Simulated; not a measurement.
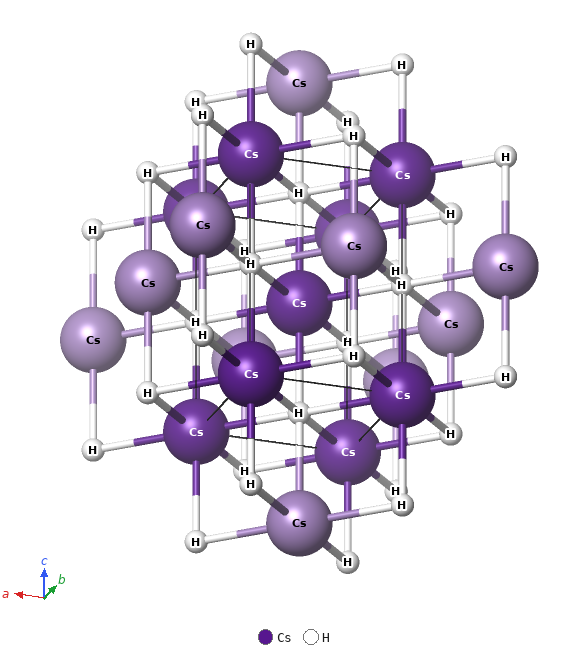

Shown here is a ball-and-stick view of the crystal, taken from a general direction. The conventional unit cell is drawn as a box. Outside the box, the atoms bonded to those within are drawn, in fainter colours.

CsH, space group I4/mmm (No. 139), a = 4.15 Å, b = 4.15 Å, c = 6.12 Å, α = 90.00°, β = 90.00°, γ = 90.00°.

The numbers come from an electronic-structure code, DFT LDA, scalar-relativistic, plane waves, PAW, using wavefunction cutoff 420 eV, k-points about 0.23 Å⁻¹ apart, Gaussian smearing of 0.05 eV, no spin polarisation.

### Is the electronic structure metallic or gapped?

A semiconductor at this level, with a gap of 1.60 eV on the k-mesh (the true edges may lie between mesh points, so the gap can be somewhat smaller).

### How far is the cell from zero pressure?

The computed pressure is 1.1 GPa (compressed: it would expand). The stress isn't hydrostatic: its largest component is 1.7 GPa in size.

It goes back to a structure as deposited in the Crystallography Open Database. The cell was then strained or its atoms displaced on purpose. It went into a calculation with the program.

The LDA single point behind this (2 atoms in its input) took 1.1 s on one thread (processor not recorded). Launch command: `dft run input.yaml --threads 1 --pin off --max-ram 1228MiB --backend cpu --events-out ev --progress --plain --runs-dir out`. The program was a development build.
